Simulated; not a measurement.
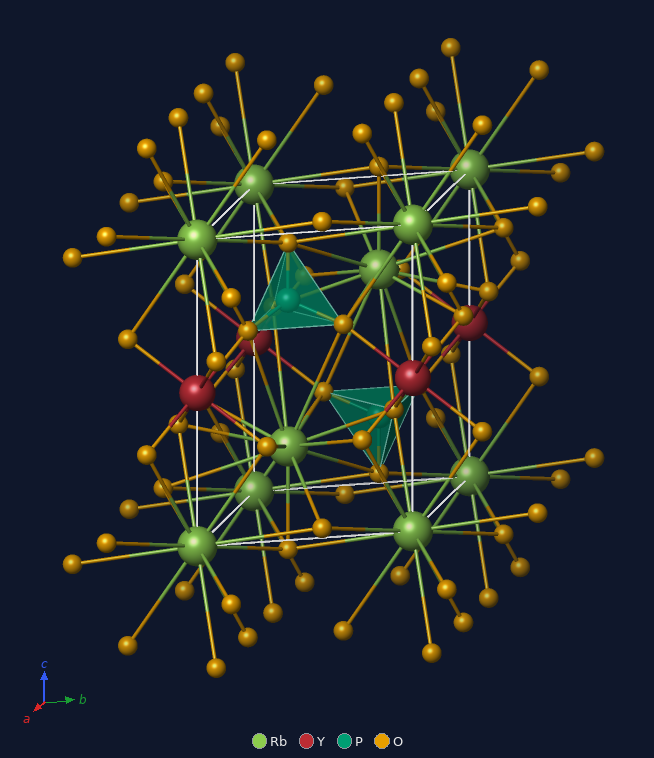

Polyhedral representation of a periodic structure, projected slightly off an axis. The frame is the conventional unit cell; atoms at its boundary are shown with their periodic copies. A few atoms beyond the faces are included.

Rb3YP2O8, space group P-3m1 (No. 164), a = 5.701 Å, b = 5.701 Å, c = 8.087 Å, α = 90.00°, β = 90.00°, γ = 120.00°. The model was built from a structure listed in the Materials Project. Earlier steps of the study may have refined or changed the cell and positions. An electronic-structure calculation with the program was run on it.

This one geometry was computed with an electronic-structure code (DFT, plane waves, PAW) at five levels of theory: PBE0, PBE with spin-orbit coupling, HSE06, PBE and r2SCAN. It was relaxed beforehand with r2SCAN.

Which level gives the highest pressure at this volume, and what does that say about its equilibrium volume?

Answer. Highest: PBE with spin-orbit coupling (3.5 GPa) and PBE (3.5 GPa), which points to the largest equilibrium volume. Lowest, with the smallest volume: PBE0 (-0.1 GPa), HSE06 (0.0 GPa) and r2SCAN (0.0 GPa). Levels within 0.5 GPa of each other can't be told apart.

How does the band gap change with the level of theory?

Answer. PBE with spin-orbit coupling: a gap of 4.86 eV, indirect; PBE: a gap of 4.87 eV, indirect; r2SCAN: a gap of 5.55 eV, indirect; HSE06: a gap of 6.53 eV, indirect; PBE0: a gap of 7.28 eV, indirect.

Collect the results in a table.

Answer.
| level | cutoff (eV) | k-mesh of the run's cell | gap (eV) | pressure (GPa) |
| --- | --- | --- | --- | --- |
| PBE0 | 420 | 6×6×2 | 7.28 | -0.1 |
| PBE with spin-orbit coupling | 420 | 6×6×4 | 4.86 | 3.5 |
| HSE06 | 420 | 6×6×2 | 6.53 | 0.0 |
| PBE | 420 | 6×6×4 | 4.87 | 3.5 |
| r2SCAN | 500 | 6×6×4 | 5.55 | 0.0 |

Gaps are taken on the k-mesh or band path of each run.

Cost: 5 timed runs behind this (inputs of 14 atoms) took 4.8 to 79 s of wall time each (median 7.8 s), on one NVIDIA H100 GPU, with 2 threads of AMD EPYC 7R13 (Zen 3). Of these: r2SCAN single point, 4.8 s; PBE band structure, 5.8 s; HSE06 single point, 77 s; PBE0 single point, 79 s. The times give a sense of scale, and aren't a controlled comparison. The hosts were shared, and the program was a development build.
